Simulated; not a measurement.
# LiMnO2: energy against volume

Aim, for LiMnO2: follow the energy without spin against volume.

Method: DFT PBE+U, scalar-relativistic, plane waves, PAW.

1 further run of the same task is left out (it didn't finish).

## (1) Starting point

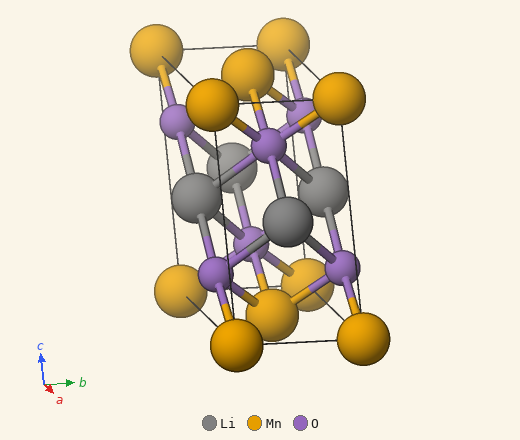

The starting structure, seen slightly off an axis (lithium grey, manganese amber, oxygen purple). Atoms on the faces are drawn again on the opposite ones. The cell drawn here is the conventional one.

Structure file:

```
Li Mn O
1.0
     2.72037   -1.40494    0.00000
     2.72037    1.40494    0.00000
    -2.36769    0.00000    4.80626
Li Mn O
1 1 2
Direct
  0.50000 0.50000 0.50000
  0.00000 0.00000 0.00000
  0.72637 0.72637 0.23377
  0.27363 0.27363 0.76623
```

The structure comes from the Materials Project (structure only); it is used as listed.

## (2) The base run, which the others are set against

The input, input.yaml:

```yaml
crystal:
  lattice:
    - [2.7203706519, -1.404937245, 0.0]
    - [2.7203706519, 1.404937245, 0.0]
    - [-2.3676886048, 0.0, 4.8062556516]
  atoms:
    - { symbol: Li, position: [0.5, 0.5, 0.5] }
    - { symbol: Mn, position: [0.0, 0.0, 0.0], spin: 3.64 }
    - { symbol: O, position: [0.72637246, 0.72637246, 0.23376538] }
    - { symbol: O, position: [0.27362754, 0.27362754, 0.76623462] }
basis:
  ecutwfc: 420
kpoints:
  mp_grid: { grid: [12, 12, 6] }
hamiltonian:
  xc: pbe
  hubbard: { sites: [{ species: Mn, l: d, u_eff: 3.9 }] }
scf:
  occupations: { method: gaussian, width: 0.02 }
output:
  forces: true
  stress: true
  eigenvalues: true
  populations: true
magnetization:
  spin_polarized: true
```

It was run beforehand and gave: -1309.7693 eV/atom at zero smearing, pressure 7.85 GPa, largest force 0.354 eV/Å, gap on the mesh 1.38 eV, site moments Mn +3.31 μB, in 13 SCF cycles and 21 s.

## (3) V/V0 = 0.8, start: no spin polarisation

The input, input.yaml:

```yaml
crystal:
  lattice:
    - [2.5253684082, -1.3042282057, 0.0]
    - [2.5253684082, 1.3042282057, 0.0]
    - [-2.1979673979, 0.0, 4.4617325128]
  atoms:
    - { symbol: Li, position: [0.5, 0.5, 0.5] }
    - { symbol: Mn, position: [0.0, 0.0, 0.0] }
    - { symbol: O, position: [0.72637246, 0.72637246, 0.23376538] }
    - { symbol: O, position: [0.27362754, 0.27362754, 0.76623462] }
basis:
  ecutwfc: 420
kpoints:
  mp_grid: { grid: [12, 12, 6] }
hamiltonian:
  xc: pbe
  hubbard: { sites: [{ species: Mn, l: d, u_eff: 3.9 }] }
scf:
  occupations: { method: gaussian, width: 0.02 }
output:
  forces: true
  stress: true
  eigenvalues: true
```

Command:

```bash
dft run input.yaml --threads 1 --pin off --max-ram 2560MiB --backend cpu --events-out ev --progress --plain --runs-dir out
```

The log of the run, cut to the lines that bear on the results:

```text
Warning: RAYON_NUM_THREADS=1 ignored (pool sized by the plan → 1); use --threads N
Li: projections on atomic orbitals take those of the free atom 1s2 2s1, of charge +0.00 (hamiltonian.pseudopotentials.projection_atoms); the dataset's partial waves leave at most 8.9e-11 of an orbital's norm unspanned inside its sphere
Mn: projections on atomic orbitals take those of the free atom [Ne] 3s2 3p6 3d5 4s2, of charge +0.00 (hamiltonian.pseudopotentials.projection_atoms); the dataset's partial waves leave at most 9.0e-7 of an orbital's norm unspanned inside its sphere
O: projections on atomic orbitals take those of the free atom [He] 2s2 2p4, of charge +0.00 (hamiltonian.pseudopotentials.projection_atoms); the dataset's partial waves leave at most 1.9e-8 of an orbital's norm unspanned inside its sphere
[...]
Pseudopotentials: kind: paw
Pseudopotential: Li, paw, valence charge 3, recommended cutoff 420 eV (normal), Li.paw
Pseudopotential: Mn, paw, valence charge 15, recommended cutoff 420 eV (normal), Mn.paw
Pseudopotential: O, paw, valence charge 6, recommended cutoff 420 eV (normal), O.paw
Functional definition: PBE
[...]
Crystal: 4 atoms, lattice volume = 29.391 Å³
Basis set: ecut = 420 eV, 571 PW (Γ), exchange–correlation on 40×40×72 points (8 copies of the dense FFT grid, shifted against one another)
Bands: 19, of which v1, the nominal top of the filled ones, is band 15 counted from 1 (14 counted from 0)
Symmetry: 4 space group operations
Space group: C2/m (ITA 12), of the structure as read, at distance tolerance 3.1e-5 Å
k-points: 242 of 864
[...]
SCF iter   1: F=—  HF=-5237.888454 eV  |F-HF|=—  |Δ(HF+E_count)|=         —  Δρ=3.62e-1  dr2=3.82e1  ethr=3.10e-3  ⟨swp⟩=4.8  Hψ=18382  notcnv=0
[...]
SCF iter  18: F=-5235.454130 eV  HF=-5235.454130 eV  |F-HF|=3.78e-9  |Δ(HF+E_count)|=   1.35e-7  Δρ=1.30e-5  dr2=1.36e-8  ethr=3.33e-10  ⟨swp⟩=5.3  Hψ=22144  notcnv=0
[...]
SCF converged after 18 iterations
Free energy (F): -5235.454130 eV
[...]
E sigma→0 (E₀):  -5235.454130 eV
Fermi energy:    13.509491 eV
[...]
--- Forces (eV/Å), atoms counted from 1 ---
  atom   1  Li     0.00000000     0.00000000     0.00000000
  atom   2  Mn     0.00000000     0.00000000     0.00000000
  atom   3  O      2.90828197     0.00000000     2.63947196
  atom   4  O     -2.90828197     0.00000000    -2.63947196
[...]
--- Stress (GPa, compression-positive) ---
       25.004580       0.000000      36.632980
        0.000000      72.292741       0.000000
       36.632936       0.000000      53.064111
  P = ⅓ Tr σ = 50.1205 GPa (501.205 kbar)
--- Band table (eV; the first three rows and the last of 242) ---
  k-point 0: bands = ["-66.3046", "-35.7099", "-35.1967", "-34.1968", "-31.5229", "-7.6978", "-5.7251", "5.3060", "7.3613", "7.5918", "10.5657", "10.6627", "10.6738", "10.9099", "11.5481", "14.0618", "15.6209", "17.5223", "20.4842"]
[...]
Occupation matrices written to <dir>
```

It took 11 s on 1 thread of AMD EPYC 9R45 (Zen 5), shared host; peak memory 0.52 GiB.

Result: -1308.8635 eV/atom at zero smearing, pressure 50.12 GPa, largest force 3.927 eV/Å and a gap of 0.99 eV on the mesh.

## (4) V/V0 = 0.86, start: no spin polarisation

input.yaml: that of step 3 with these lines changed.

```diff
@@ -2,5 +2,5 @@
   lattice:
-    - [2.5253684082, -1.3042282057, 0.0]
-    - [2.5253684082, 1.3042282057, 0.0]
-    - [-2.1979673979, 0.0, 4.4617325128]
+    - [2.5869869106, -1.3360511225, 0.0]
+    - [2.5869869106, 1.3360511225, 0.0]
+    - [-2.2515973788, 0.0, 4.5705979261]
   atoms:
```

Command:

```bash
dft run input.yaml --threads 1 --pin off --max-ram 2560MiB --backend cpu --events-out ev --progress --plain --runs-dir out
```

The log of the run, cut to the lines that bear on the results:

```text
Warning: RAYON_NUM_THREADS=1 ignored (pool sized by the plan → 1); use --threads N
Li: projections on atomic orbitals take those of the free atom 1s2 2s1, of charge +0.00 (hamiltonian.pseudopotentials.projection_atoms); the dataset's partial waves leave at most 8.9e-11 of an orbital's norm unspanned inside its sphere
Mn: projections on atomic orbitals take those of the free atom [Ne] 3s2 3p6 3d5 4s2, of charge +0.00 (hamiltonian.pseudopotentials.projection_atoms); the dataset's partial waves leave at most 9.0e-7 of an orbital's norm unspanned inside its sphere
O: projections on atomic orbitals take those of the free atom [He] 2s2 2p4, of charge +0.00 (hamiltonian.pseudopotentials.projection_atoms); the dataset's partial waves leave at most 1.9e-8 of an orbital's norm unspanned inside its sphere
[...]
[... 2 set-up lines as earlier in the session ...]
[...]
SCF converged after 20 iterations
Free energy (F): -5235.975756 eV
[...]
E sigma→0 (E₀):  -5235.975756 eV
Fermi energy:    12.149677 eV
[...]
--- Forces (eV/Å), atoms counted from 1 ---
  atom   1  Li     0.00000000     0.00000000     0.00000000
  atom   2  Mn    -0.00000000     0.00000000    -0.00000000
  atom   3  O      2.23937745     0.00000000     1.44735326
  atom   4  O     -2.23937745     0.00000000    -1.44735326
[...]
--- Stress (GPa, compression-positive) ---
        9.630902       0.000000      26.509520
        0.000000      41.900295       0.000000
       26.509485      -0.000000      29.488245
  P = ⅓ Tr σ = 27.0065 GPa (270.065 kbar)
--- Band table (eV; the first three rows and the last of 242) ---
  k-point 0: bands = ["-67.6354", "-36.9991", "-36.5298", "-35.5469", "-32.7307", "-8.4120", "-6.6672", "4.5854", "6.5202", "6.7715", "9.4727", "9.5333", "9.5968", "9.6017", "10.2232", "12.7523", "14.1769", "15.8505", "18.4632"]
[...]
Occupation matrices written to <dir>
```

Wall time 12 s (1 thread of AMD EPYC 9R45 (Zen 5), shared host); peak memory 0.52 GiB.

Read-out: -1308.9939 eV/atom at zero smearing, pressure 27.01 GPa, largest force 2.666 eV/Å and a gap of 1.15 eV on the mesh.

## (5) V/V0 = 0.92, start: no spin polarisation

input.yaml: that of step 4 with these lines changed.

```diff
@@ -2,5 +2,5 @@
   lattice:
-    - [2.5869869106, -1.3360511225, 0.0]
-    - [2.5869869106, 1.3360511225, 0.0]
-    - [-2.2515973788, 0.0, 4.5705979261]
+    - [2.6458020992, -1.366426266, 0.0]
+    - [2.6458020992, 1.366426266, 0.0]
+    - [-2.302787481, 0.0, 4.6745105427]
   atoms:
```

Command:

```bash
dft run input.yaml --threads 1 --pin off --max-ram 2560MiB --backend cpu --events-out ev --progress --plain --runs-dir out
```

The log of the run, cut to the lines that bear on the results:

```text
Warning: RAYON_NUM_THREADS=1 ignored (pool sized by the plan → 1); use --threads N
Li: projections on atomic orbitals take those of the free atom 1s2 2s1, of charge +0.00 (hamiltonian.pseudopotentials.projection_atoms); the dataset's partial waves leave at most 8.9e-11 of an orbital's norm unspanned inside its sphere
Mn: projections on atomic orbitals take those of the free atom [Ne] 3s2 3p6 3d5 4s2, of charge +0.00 (hamiltonian.pseudopotentials.projection_atoms); the dataset's partial waves leave at most 9.0e-7 of an orbital's norm unspanned inside its sphere
O: projections on atomic orbitals take those of the free atom [He] 2s2 2p4, of charge +0.00 (hamiltonian.pseudopotentials.projection_atoms); the dataset's partial waves leave at most 1.9e-8 of an orbital's norm unspanned inside its sphere
[...]
[... 2 set-up lines as earlier in the session ...]
[...]
SCF converged after 16 iterations
Free energy (F): -5236.227367 eV
[...]
E sigma→0 (E₀):  -5236.227367 eV
Fermi energy:    10.979834 eV
[...]
--- Forces (eV/Å), atoms counted from 1 ---
  atom   1  Li     0.00000000     0.00000000     0.00000000
  atom   2  Mn    -0.00000000     0.00000000     0.00000000
  atom   3  O      1.70751819    -0.00000000     0.53693909
  atom   4  O     -1.70751819     0.00000000    -0.53693909
[...]
--- Stress (GPa, compression-positive) ---
       -1.155029       0.000000      18.972848
        0.000000      19.964743       0.000000
       18.972850      -0.000000      12.639927
  P = ⅓ Tr σ = 10.4832 GPa (104.832 kbar)
--- Band table (eV; the first three rows and the last of 242) ---
  k-point 0: bands = ["-68.8120", "-38.1385", "-37.7027", "-36.7455", "-33.8127", "-9.0260", "-7.4779", "3.9592", "5.7834", "6.0474", "8.4472", "8.5209", "8.5463", "8.6693", "9.0545", "11.6038", "12.9104", "14.3896", "16.7115"]
[...]
Occupation matrices written to <dir>
```

Wall time 11 s (1 thread of AMD EPYC 9R45 (Zen 5), shared host); peak memory 0.55 GiB.

Result: -1309.0568 eV/atom at zero smearing, pressure 10.48 GPa, largest force 1.790 eV/Å and a gap of 1.24 eV on the mesh.

## (6) V/V0 = 0.96, start: no spin polarisation

input.yaml: that of step 5 with these lines changed.

```diff
@@ -2,5 +2,5 @@
   lattice:
-    - [2.6458020992, -1.366426266, 0.0]
-    - [2.6458020992, 1.366426266, 0.0]
-    - [-2.302787481, 0.0, 4.6745105427]
+    - [2.6836043793, -1.3859492789, 0.0]
+    - [2.6836043793, 1.3859492789, 0.0]
+    - [-2.3356888902, 0.0, 4.7412982881]
   atoms:
```

Command:

```bash
dft run input.yaml --threads 1 --pin off --max-ram 2560MiB --backend cpu --events-out ev --progress --plain --runs-dir out
```

The log of the run, cut to the lines that bear on the results:

```text
[...]
SCF converged after 18 iterations
Free energy (F): -5236.283883 eV
[...]
E sigma→0 (E₀):  -5236.283883 eV
Fermi energy:    10.273714 eV
[...]
--- Forces (eV/Å), atoms counted from 1 ---
  atom   1  Li     0.00000000     0.00000000     0.00000000
  atom   2  Mn     0.00000000     0.00000000    -0.00000000
  atom   3  O      1.41274348    -0.00000000     0.05047527
  atom   4  O     -1.41274348     0.00000000    -0.05047527
[...]
--- Stress (GPa, compression-positive) ---
       -6.504929       0.000000      15.010624
       -0.000000       8.778331       0.000000
       15.010596       0.000000       4.122227
  P = ⅓ Tr σ = 2.1319 GPa (21.319 kbar)
--- Band table (eV; the first three rows and the last of 242) ---
  k-point 0: bands = ["-69.5222", "-38.8258", "-38.4081", "-37.4719", "-34.4742", "-9.3905", "-7.9589", "3.5853", "5.3412", "5.6091", "7.7508", "7.9524", "7.9592", "8.1141", "8.3502", "10.9140", "12.1493", "13.5145", "15.6691"]
[...]
Occupation matrices written to <dir>
```

It took 12 s on 1 thread of AMD EPYC 9R45 (Zen 5), shared host; peak memory 0.54 GiB.

Result: -1309.0710 eV/atom at zero smearing, pressure 2.13 GPa, largest force 1.414 eV/Å and a gap of 1.28 eV on the mesh.

## (7) V/V0 = 1, start: no spin polarisation

input.yaml: that of step 6 with these lines changed.

```diff
@@ -2,5 +2,5 @@
   lattice:
-    - [2.6836043793, -1.3859492789, 0.0]
-    - [2.6836043793, 1.3859492789, 0.0]
-    - [-2.3356888902, 0.0, 4.7412982881]
+    - [2.7203706519, -1.404937245, 0.0]
+    - [2.7203706519, 1.404937245, 0.0]
+    - [-2.3676886048, 0.0, 4.8062556516]
   atoms:
```

Command:

```bash
dft run input.yaml --threads 1 --pin off --max-ram 2560MiB --backend cpu --events-out ev --progress --plain --runs-dir out
```

The log of the run, cut to the lines that bear on the results:

```text
[...]
SCF converged after 19 iterations
Free energy (F): -5236.271505 eV
[...]
E sigma→0 (E₀):  -5236.271505 eV
Fermi energy:    9.620023 eV
[...]
--- Forces (eV/Å), atoms counted from 1 ---
  atom   1  Li     0.00000000     0.00000000     0.00000000
  atom   2  Mn     0.00000000     0.00000000     0.00000000
  atom   3  O      1.15698063     0.00000000    -0.35899278
  atom   4  O     -1.15698063     0.00000000     0.35899278
[...]
--- Stress (GPa, compression-positive) ---
      -10.741011       0.000000      11.710901
        0.000000      -0.280908       0.000000
       11.710940       0.000000      -2.732797
  P = ⅓ Tr σ = -4.5849 GPa (-45.849 kbar)
--- Band table (eV; the first three rows and the last of 242) ---
  k-point 0: bands = ["-70.1805", "-39.4627", "-39.0602", "-38.1477", "-35.0929", "-9.7250", "-8.3996", "3.2416", "4.9328", "5.2016", "7.1051", "7.4199", "7.4289", "7.6024", "7.6980", "10.2767", "11.4460", "12.7082", "14.7130"]
[...]
Occupation matrices written to <dir>
```

It took 13 s on 1 thread of AMD EPYC 9R45 (Zen 5), shared host; peak memory 0.55 GiB.

This run gives -1309.0679 eV/atom at zero smearing, pressure -4.58 GPa, largest force 1.211 eV/Å and a gap of 1.31 eV on the mesh.

## (8) V/V0 = 1.04, start: no spin polarisation

input.yaml: that of step 7 with these lines changed.

```diff
@@ -2,5 +2,5 @@
   lattice:
-    - [2.7203706519, -1.404937245, 0.0]
-    - [2.7203706519, 1.404937245, 0.0]
-    - [-2.3676886048, 0.0, 4.8062556516]
+    - [2.7561691078, -1.4234253815, 0.0]
+    - [2.7561691078, 1.4234253815, 0.0]
+    - [-2.3988459753, 0.0, 4.8695031106]
   atoms:
@@ -23 +23,5 @@
   eigenvalues: true
+  write_density: true
+  write_potential: true
+  elf: true
+  volumetric_format: npy
```

Command:

```bash
dft run input.yaml --threads 1 --pin off --max-ram 2560MiB --backend cpu --events-out ev --progress --plain --runs-dir out
```

The log of the run, cut to the lines that bear on the results:

```text
Warning: RAYON_NUM_THREADS=1 ignored (pool sized by the plan → 1); use --threads N
Li: projections on atomic orbitals take those of the free atom 1s2 2s1, of charge +0.00 (hamiltonian.pseudopotentials.projection_atoms); the dataset's partial waves leave at most 8.9e-11 of an orbital's norm unspanned inside its sphere
Mn: projections on atomic orbitals take those of the free atom [Ne] 3s2 3p6 3d5 4s2, of charge +0.00 (hamiltonian.pseudopotentials.projection_atoms); the dataset's partial waves leave at most 9.0e-7 of an orbital's norm unspanned inside its sphere
O: projections on atomic orbitals take those of the free atom [He] 2s2 2p4, of charge +0.00 (hamiltonian.pseudopotentials.projection_atoms); the dataset's partial waves leave at most 1.9e-8 of an orbital's norm unspanned inside its sphere
[...]
[... 2 set-up lines as earlier in the session ...]
[...]
SCF converged after 18 iterations
Free energy (F): -5236.203777 eV
[...]
E sigma→0 (E₀):  -5236.203777 eV
Fermi energy:    9.014124 eV
[...]
--- Forces (eV/Å), atoms counted from 1 ---
  atom   1  Li     0.00000000     0.00000000     0.00000000
  atom   2  Mn     0.00000000     0.00000000     0.00000000
  atom   3  O      0.93460166     0.00000000    -0.70400154
  atom   4  O     -0.93460166     0.00000000     0.70400154
[...]
--- Stress (GPa, compression-positive) ---
      -14.079945       0.000000       8.952587
        0.000000      -7.627109       0.000000
        8.952476       0.000000      -8.255062
  P = ⅓ Tr σ = -9.9874 GPa (-99.874 kbar)
--- Band table (eV; the first three rows and the last of 242) ---
  k-point 0: bands = ["-70.7918", "-40.0537", "-39.6648", "-38.7767", "-35.6741", "-10.0332", "-8.8047", "2.9245", "4.5539", "4.8211", "6.5058", "6.9243", "6.9462", "7.0950", "7.1295", "9.6857", "10.7945", "11.9623", "13.8341"]
[...]
Occupation matrices written to <dir>
```

Run time: 13 s. Hardware: 1 thread of AMD EPYC 9R45 (Zen 5), shared host; peak memory 0.56 GiB.

Axes a, b and c in the maps are those of this run's conventional cell (a, b, c = 5.512, 2.847, 5.428 Å).

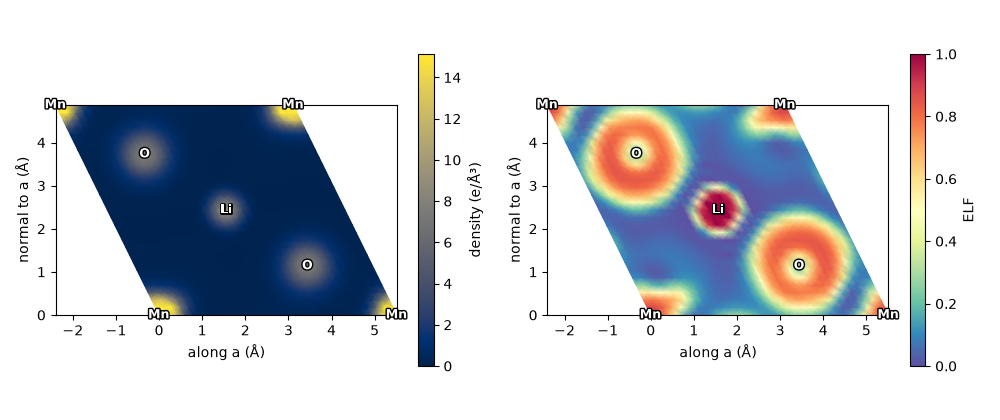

Density (left) and ELF (right) in a lattice plane of the grid's cell (edges 5.51 and 5.43 Å, at 0.000 of the third edge), which holds Li and Mn and O. Only atoms in the plane are labelled; the density scale stops at 15.14 e/Å³. Both are smooth fields of the valence electrons: close to the nuclei they are not physical.

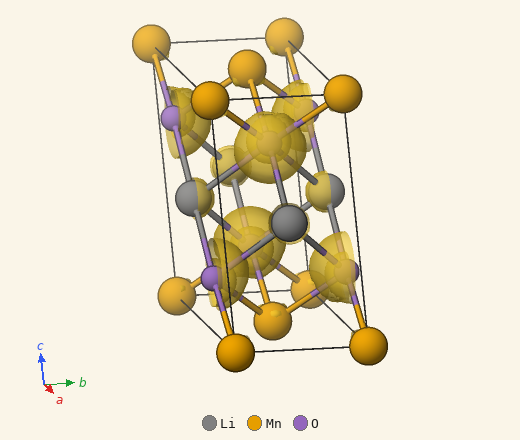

Surface of ELF = 0.78, drawn in one cell.

Maxima of ELF outside the ion cores: 0.85 beside O, off the lines to its neighbours, 0.6 Å from O; 0.84 in the shell around O, 0.6 Å from O.

Read-out: -1309.0509 eV/atom at zero smearing, pressure -9.99 GPa, largest force 1.170 eV/Å and a gap of 1.34 eV on the mesh.

[end of part 1 of 2]
